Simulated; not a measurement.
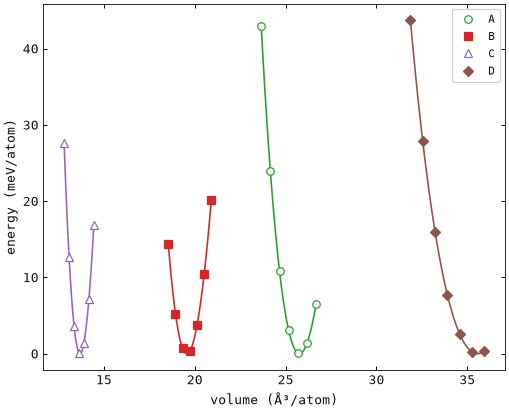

Plotted: energy against volume, with one curve for each compound, for AgI, BAs, InP and ZnS (all in space group F-43m (No. 216)). The labels are replaced by letters.

Method: plane-wave DFT, no spin polarisation; energies at scaled volumes of the given cell, shape and fractions fixed, counted from the fit's minimum, third-order Birch-Murnaghan fit. Level: r2SCAN.

```
       setting        value
   occupations  Fermi–Dirac
smearing width      0.05 eV
    potentials   built-in PAW
   wave cutoff       500 eV
density cutoff      2000 eV
```

### Which letter stands for which compound?

A: InP; B: ZnS; C: BAs; D: AgI.

Cost: 4 timed runs behind this (r2SCAN equation of state) took 21 to 72 s of wall time each, on 1 to 2 threads of Intel Xeon at 2.3 GHz or Intel Xeon at 2.5 GHz (Skylake/Cascade Lake). Shared hosts; development build.
